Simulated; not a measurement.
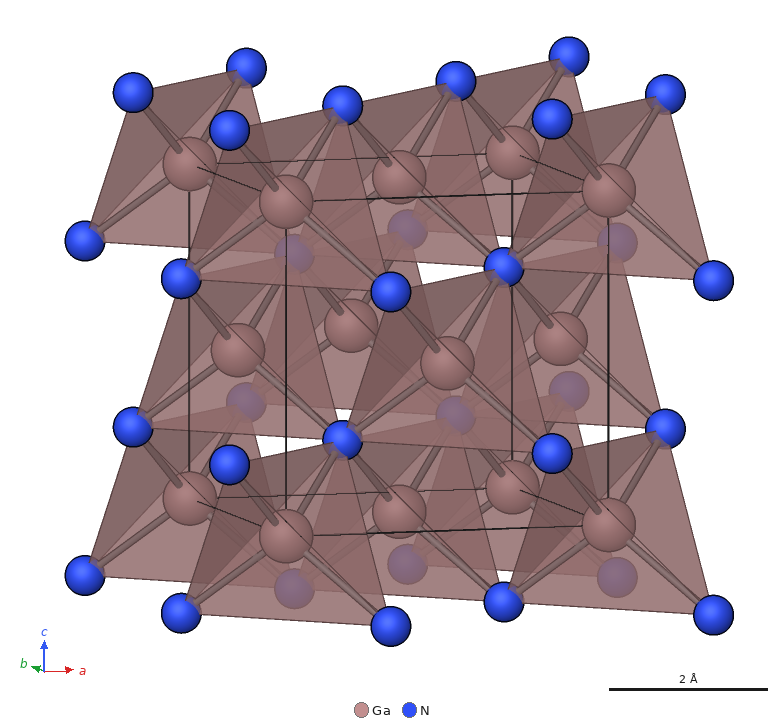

Drawn in the polyhedral manner and seen from a general direction. Thin lines show the conventional unit cell, with boundary atoms drawn in all their periodic places. A few atoms beyond the faces are included. Cell: a = 4.275 Å, b = 4.275 Å, c = 4.275 Å, α = 90.00°, β = 90.00°, γ = 90.00°.

What is this?

- Formula: GaN.
- Its lattice is face-centred cubic, its space group F-43m (No. 216).
- The structure is of the kind named zinc blende (sphalerite type).
- It has 8 atoms to the cell (4 Ga, 4 N).
- The polyhedra are GaN4 tetrahedra; they share corners.
- About every Ga there are four N in a tetrahedral arrangement at about 1.9 Å. Each N atom is coordinated by four Ga in a tetrahedral arrangement at about 1.9 Å.
- The bonds build a three-dimensional framework.

The model was built from a structure listed in the Materials Project. The cell was then strained or its atoms displaced on purpose. A calculation with the program used it as input.

The PBEsol phonon run behind this needed 1.7 min on one thread of Intel Xeon at 2.5 GHz (Skylake/Cascade Lake), with a peak memory of 0.56 GiB. The host was shared, and the program was a development build.
